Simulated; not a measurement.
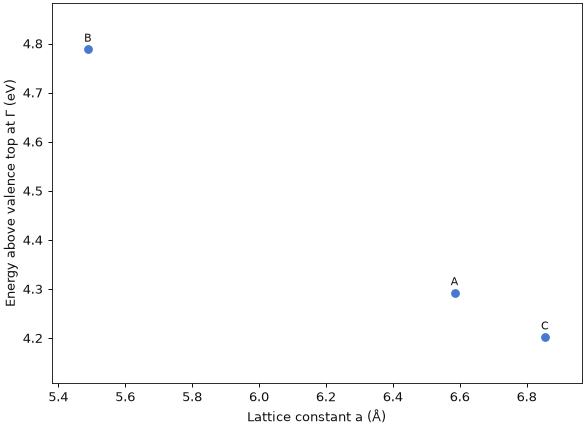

Lowest conduction level at Γ, counted from the valence-band top at Γ, for three rocksalt crystals against the lattice constant, each in its database cell. All by LAPW with PBE, with spin-orbit coupling, no moments; potentials: all-electron LAPW.

### Which letter is which compound? They are KBr, LiBr and RbBr.

A is KBr; B is LiBr; C is RbBr.

### How does the value at Γ change from Li to Rb?

LiBr 4.79, KBr 4.29 and RbBr 4.20 eV: it falls at each step to the heavier element.

```
compound  a (Å)  k mesh  Γ (eV)
    LiBr  5.489   8×8×8    4.79
     KBr  6.585   6×6×6    4.29
    RbBr  6.855   6×6×6    4.20
```

LDA, GGA and most meta-GGA functionals understate gaps.

Timing: 3 timed runs behind this (inputs of 2 atoms) needed 21 to 76 s of wall time each, on one thread (processor not recorded). The program was a development build.
